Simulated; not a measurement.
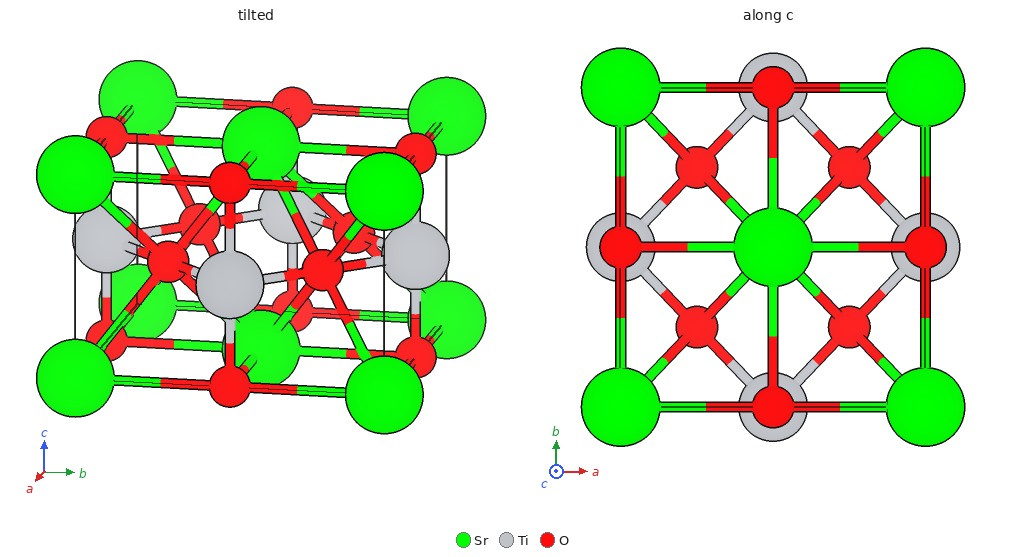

Shown here is a ball-and-stick view of the crystal, taken slightly off an axis and along the c axis. One conventional unit cell is framed, with atoms on its boundary repeated.

SrTiO₃, space group Cmmm (No. 65), a = 5.53 Å, b = 5.80 Å, c = 3.87 Å, α = 90.00°, β = 90.00°, γ = 90.00°.

Theory: DFT PBE, scalar-relativistic, plane waves, PAW. Numerical settings: a basis cut at 420 eV, k-points about 0.26 Å⁻¹ apart, Gaussian smearing of 0.02 eV, no spin polarisation.

> How large a gap does the method give, if there is one?

A semiconductor at this level, with a gap of 1.70 eV, indirect; the smallest direct gap is 1.98 eV.

> Would the cell expand or shrink if it could?

The computed pressure is -2.5 GPa (stretched: it would shrink). The stress isn't hydrostatic: its largest component is 10.1 GPa in size.

It goes back to a structure based on an entry of the Crystallography Open Database. The cell was then strained or its atoms displaced on purpose. An electronic-structure calculation with the program was run on it.

The PBE single point behind this (10 atoms in its input) took 8.3 s of wall time on 8 threads of Intel Xeon 6975P-C (Granite Rapids), with a peak memory of 0.87 GiB. The host was shared, so the time is rough. The program was a development build.
